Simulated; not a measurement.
BeSe: single-point calculation

The run: single-point calculation of BeSe (F-43m, 2 atoms in the cell). Method and program: DFT PBE, scalar-relativistic, plane waves, PAW, no spin polarisation.

The structure derives from an entry of the Crystallography Open Database. It belongs to a series of runs on one base structure; here: a random strain, with a shift of the atoms where the space group lets them move.

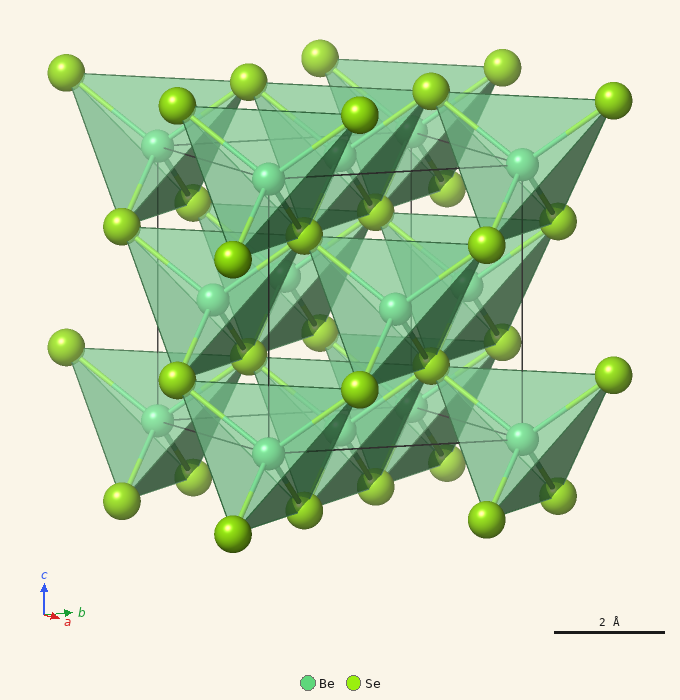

**Figure 1.** The structure (polyhedral view of the cell 4 times as large as that of the calculation, set on its symmetry axes, seen slightly off an axis; polyhedra are completed across the faces of the cell).

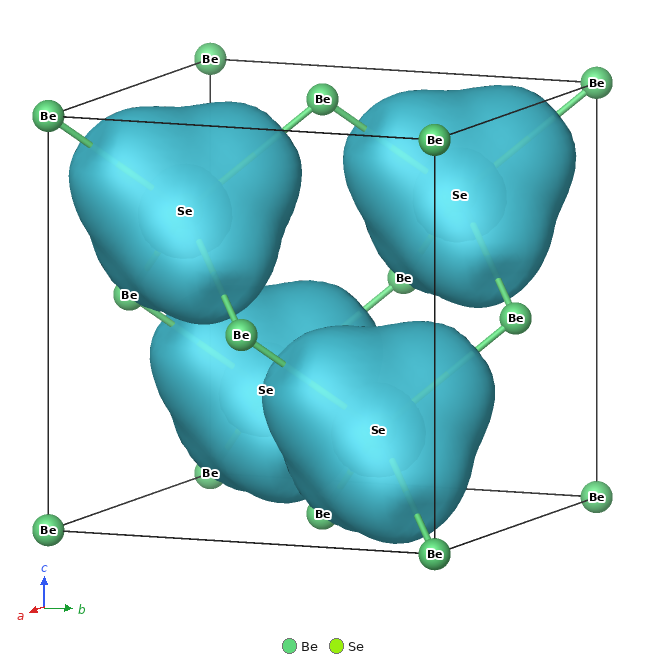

**Figure 2.** Isosurface of the electron localisation function at 0.65 (cyan), seen slightly off an axis. Core shells and regions of very low density are left out. Sticks mark near contacts. The outline is the cell set on symmetry axes. Along the contacts the grid gives the following. The fields are those of the smooth PAW valence density.

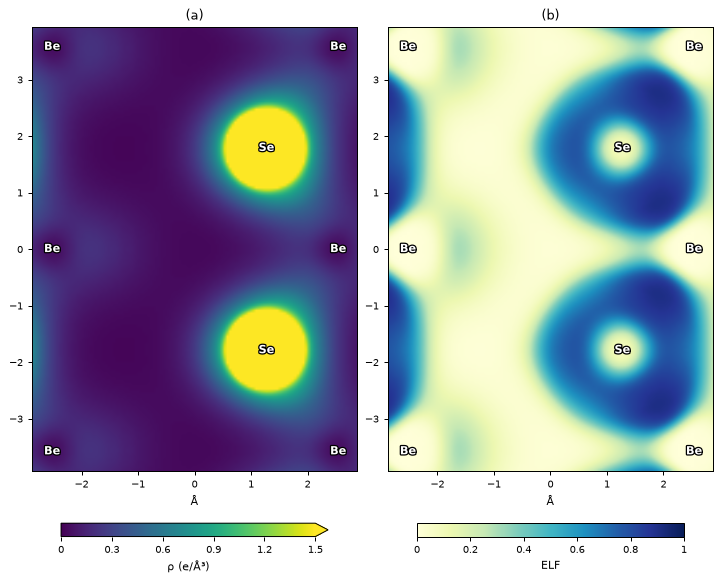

**Figure 3.** (a) valence pseudo-density; (b) electron localisation function on the (101) plane of the conventional cell. Atoms in the plane: Be and Se. Away from the nuclei the density in this plane falls to 0.02 e/Å³ at its lowest.

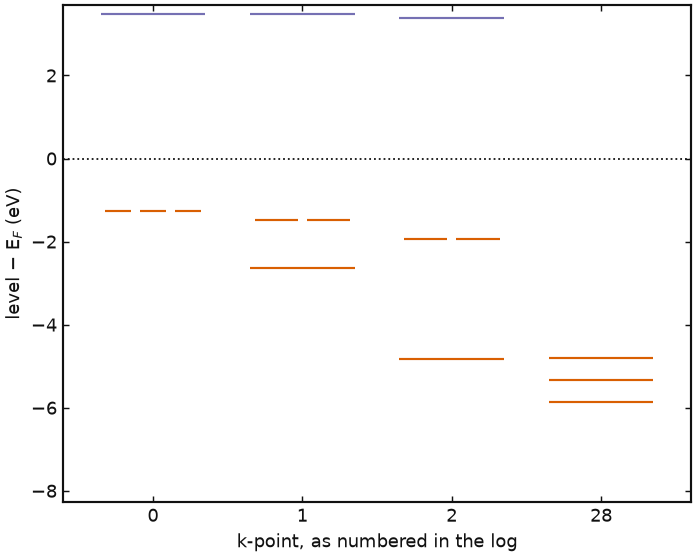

**Figure 4.** Kohn–Sham levels near the Fermi level (dotted) at the few k-points that the log prints; levels within 0.02 eV of each other stand side by side. Among these points the highest filled and lowest empty levels are 4.65 eV apart; the gap on the full mesh, 2.52 eV, has an edge at a point that isn't printed.

The input that produced these results follows, with the program's output.

**Input**
```yaml
crystal:
  lattice:
    - [0.0, 2.53041165, 2.53041165]
    - [2.53041165, 0.0, 2.53041165]
    - [2.53041165, 2.53041165, 0.0]
  atoms:
    - { symbol: Be, position: [0.0, 0.0, 0.0] }
    - { symbol: Se, position: [0.75, 0.75, 0.75] }
basis:
  ecutwfc: 420
kpoints:
  mp_grid: { grid: [8, 8, 8] }
hamiltonian:
  xc: pbe
scf:
  occupations: { method: gaussian, width: 0.02 }
output:
  forces: true
  stress: true
  eigenvalues: true
  populations: true
  write_density: true
  write_potential: true
  elf: true
  volumetric_format: npy
```

Run as:
```bash
dft run input.yaml --threads 1 --pin off --max-ram 1331MiB --backend cpu --events-out ev --progress --plain --runs-dir out
```

**Output**
```
Engine: dft, x86_64-unknown-linux-gnu
Pseudopotentials: kind: paw
Pseudopotential: Be, paw, valence charge 2, recommended cutoff 420 eV (normal), Be.paw
Pseudopotential: Se, paw, valence charge 16, recommended cutoff 420 eV (normal), Se.paw
Functional definition: PBE
  parameter kappa = 0.804
  parameter beta = 0.06672455060314922
  exchange = pbe_x(kappa = kappa, mu = beta*pi^2/3)
  correlation = pbe_c(beta = beta)
Crystal: 2 atoms, lattice volume = 32.404 Å³
Basis set: ecut = 420 eV, 609 PW (Γ), exchange–correlation on 48×48×48 points (8 copies of the dense FFT grid, shifted against one another)
Bands: 13, of which v1, the nominal top of the filled ones, is band 9 counted from 1 (8 counted from 0)
Symmetry: 24 space group operations
Space group: F-43m (ITA 216), of the structure as read, at distance tolerance 3.2e-5 Å
k-points: 29 of 512 (time reversal used)
Non-local potential: Be, projectors of the file, l = 0: 2, l = 1: 2, l = 2: 1
Non-local potential: Se, projectors of the file, l = 0: 2, l = 1: 2, l = 2: 3, l = 3: 1
PAW form: soft (Blöchl's): semilocal exchange-correlation on the pseudo side does not see the compensation charge
PAW one-centre angular grid: Be, 110 points (default); XC on 64 Gauss nodes
PAW one-centre angular grid: Se, 590 points (default); XC on 64 Gauss nodes
Initial density: superposition of atomic densities (neutral atoms: chi_scale 0, normalization atom), corrected by the library's trained network
Initial wavefunctions: pseudopotential atomic-orbital guess
Functional: x = pbe(κ = 0.804, μ = 0.2195149727645171), c = pbe(β = 0.06672455060314922)
SCF iter   1: F=—  HF=-5563.397316 eV  |F-HF|=—  |Δ(HF+E_count)|=         —  Δρ=5.34e-4  dr2=7.08e-5  ethr=1.77e-3  ⟨swp⟩=6.3  Hψ=2362  notcnv=0
preconditioner: auto → none  [insulator: Δε(μ)=2.520 eV  Ē_g=12.451 eV  σ=0.020 eV  W_gap=1.00  n_scr=8 (ndim 8)  ℏωp=18.5 eV  f_vac=0.008  D(μ)=0.00/eV (n_scr^D=0)  ε∞_Penn≈3.2]
SCF iter   2: F=—  HF=-5563.397311 eV  |F-HF|=—  |Δ(HF+E_count)|=   4.90e-6  Δρ=3.90e-4  dr2=5.53e-5  ethr=3.94e-7  ⟨swp⟩=2.0  Hψ=894  notcnv=0
SCF iter   3: F=—  HF=-5563.397310 eV  |F-HF|=—  |Δ(HF+E_count)|=   2.63e-7  Δρ=1.23e-4  dr2=1.62e-6  ethr=3.07e-7  ⟨swp⟩=2.9  Hψ=633  notcnv=0
SCF iter   4: F=—  HF=-5563.397319 eV  |F-HF|=—  |Δ(HF+E_count)|=   8.61e-6  Δρ=5.54e-5  dr2=8.25e-7  ethr=8.97e-9  ⟨swp⟩=2.0  Hψ=498  notcnv=0
SCF iter   5: F=—  HF=-5563.397320 eV  |F-HF|=—  |Δ(HF+E_count)|=   8.43e-7  Δρ=1.85e-5  dr2=1.46e-7  ethr=4.58e-9  ⟨swp⟩=2.1  Hψ=472  notcnv=0
SCF iter   6: F=-5563.397320 eV  HF=-5563.397320 eV  |F-HF|=1.28e-8  |Δ(HF+E_count)|=   3.53e-8  Δρ=5.22e-6  dr2=1.31e-8  ethr=5.56e-10  ⟨swp⟩=8.0  Hψ=2390  notcnv=0
SCF 1 converged in 6 iterations: F = -5563.397320 eV  dr2 = 1.31e-8
  greatest PAW one-centre occupation: 1.000 electrons in one spin orbital (limit 2), on the Se atom at site 1 (counted from 0), in its partial waves of l = 2
SCF converged after 6 iterations
Free energy (F): -5563.397320 eV
Harris-Foulkes:  -5563.397320 eV  (|F-HF|=1.28e-8)
Internal energy: -5563.397320 eV  (E = F + TS)
E sigma→0 (E₀):  -5563.397320 eV
Fermi energy:    8.893308 eV
--- Per-component energies (eV) ---
  E_band       = -373.824996
  E_kinetic    = 140.834051
  E_local      = -2475.265784  (includes V_loc(G=0)·N_el)
  E_nonlocal   = -591.931856
  E_hartree    = 1226.905265
  E_xc         = -124.782131
  E_vxc        = -120.104957  (∫ρ·V_xc dr)
  E_paw        = -1970.239844  (= ΣΔE_a)
  E_vpaw       = 218.838781  (= ΣTr[D̂ρ^β])
  E_aug_tail   = -0.000588  (compensation charges beyond the density's cutoff)
  E_ewald      = -1768.916432
  E_smearing   = -0.000000  (= −TS)
  E_closure    = 0.000000  (closes the sum)
  Σ components = -5563.397320   (vs F -5563.397320, Δ=0.00e0)
--- Forces (eV/Å), atoms counted from 1 ---
  atom   1  Be    -0.00000000     0.00000000     0.00000000
  atom   2  Se     0.00000000     0.00000000     0.00000000
  max |Σ_I F_I| component: 3.60e-16 eV/Å
--- Stress (GPa, compression-positive) ---
        5.886419       0.000000       0.000000
       -0.000000       5.886419       0.000000
        0.000000       0.000000       5.886419
  P = ⅓ Tr σ = 5.8864 GPa (58.864 kbar)
--- Band table (eV; the first three rows and the last of 29) ---
  k-point 0: bands = ["-39.1310", "-39.1310", "-39.1310", "-39.1237", "-39.1237", "-6.4960", "7.6320", "7.6320", "7.6320", "12.3686", "12.6442", "12.6442", "12.6442"]
  k-point 1: bands = ["-39.1308", "-39.1308", "-39.1308", "-39.1237", "-39.1237", "-6.3312", "6.2596", "7.4034", "7.4034", "12.3752", "13.0171", "13.0171", "14.0428"]
  k-point 2: bands = ["-39.1306", "-39.1304", "-39.1304", "-39.1236", "-39.1236", "-5.8799", "4.0604", "6.9595", "6.9595", "12.2776", "13.5867", "13.5867", "16.3122"]
  k-point 28: bands = ["-39.1301", "-39.1300", "-39.1288", "-39.1239", "-39.1232", "-4.4805", "3.0244", "3.5653", "4.1023", "13.8334", "14.9389", "15.0227", "15.9430"]
--- Löwdin populations: 2 sites ---
  site symbol       q [e]
     0     Be      0.6008
     1     Se     17.0643
  spilling = 0.018608 (of n_electrons = 18.000000)
```

**File populations.tsv**
```
# site	symbol	l	j	q
# orbitals = lowdin
# n_electrons = 18.000000
# spilling = 0.018608
0	Be	0_2S	-	0.600782
1	Se	0_4S	-	1.826057
1	Se	1_4P	-	5.238345
1	Se	2_3D	-	9.999879
```

**Summary**

| quantity | value |
| --- | --- |
| outcome | converged |
| space group (tolerance 0.01 Å) | F-43m (216) |
| electrons treated | 18 |
| free energy | −5563.3973 eV |
| Fermi energy | 8.893 eV |
| gap on the k-point mesh | 2.52 eV |
| pressure | 5.89 GPa |
| largest force (length of the vector) | under 0.001 eV/Å |
| hardware | 1 thread of an x86-64 CPU, shared host |
| wall time | 5.5 s |
| peak memory | 0.32 GiB |

The cell is under a pressure of 5.9 GPa at this level, so it is not at its volume of zero pressure.
